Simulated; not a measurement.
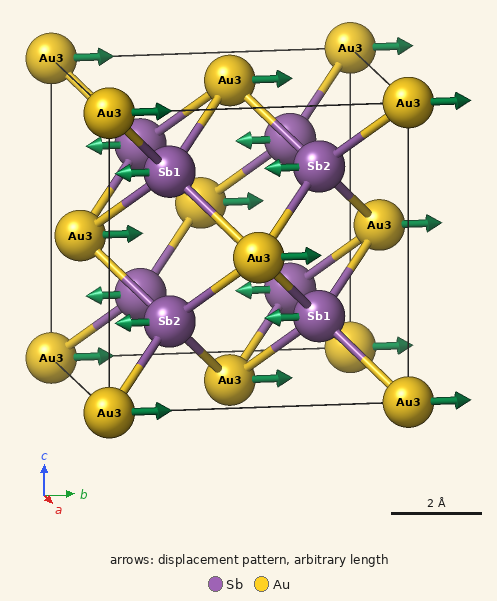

One vibrational mode of crystalline Sb$_{2}$Au at the zone centre. Displacements are drawn as green arrows; their common scale and sign are arbitrary. Style: ball-and-stick. Shown: the conventional cell (4 times the calculation's cell), slightly off an axis. Lengths and directions refer to the drawn axes.

Level of theory: DFT PBEsol, scalar-relativistic, plane waves, PAW.

The input:
```yaml
crystal:
  lattice:
    - [0.0, 3.3872123036, 3.3872123036]
    - [3.3872123036, 0.0, 3.3872123036]
    - [3.3872123036, 3.3872123036, 0.0]
  atoms:
    - { symbol: Sb, position: [0.25, 0.25, 0.25] }
    - { symbol: Sb, position: [0.75, 0.75, 0.75] }
    - { symbol: Au, position: [0.0, 0.0, 0.0] }
basis:
  ecutwfc: 420
kpoints:
  mp_grid: { grid: [12, 12, 12] }
hamiltonian:
  xc: pbesol
scf:
  occupations: { method: fermi_dirac, width: 0.15 }
output:
  eigenvalues: true
phonons:
  method: dfpt
  eigenvectors: true
```

Command:
```bash
dft run input.yaml --threads 1 --pin off --max-ram 3072MiB --backend cpu --events-out ev --progress --plain --runs-dir out
```

The frequencies depend somewhat on the k-mesh and the smearing.

Describe the mode and give its frequency.

Answer. This is the T₁u mode (triply degenerate; one member of the set is drawn) at 10.6 meV, the lowest optical level, infrared-active by symmetry. The Au sublattice moves against the Sb sublattice, along b; the kinetic energy is shared as Au 55 %, Sb 45 %. In this calculation the crystal has no gap, so free carriers would screen its infrared response.

A run of the PBEsol phonon calculation behind this took 1.7 min on one thread of Arm Neoverse V2, with a peak memory of 1.4 GiB. The host was shared, and the program was a development build.
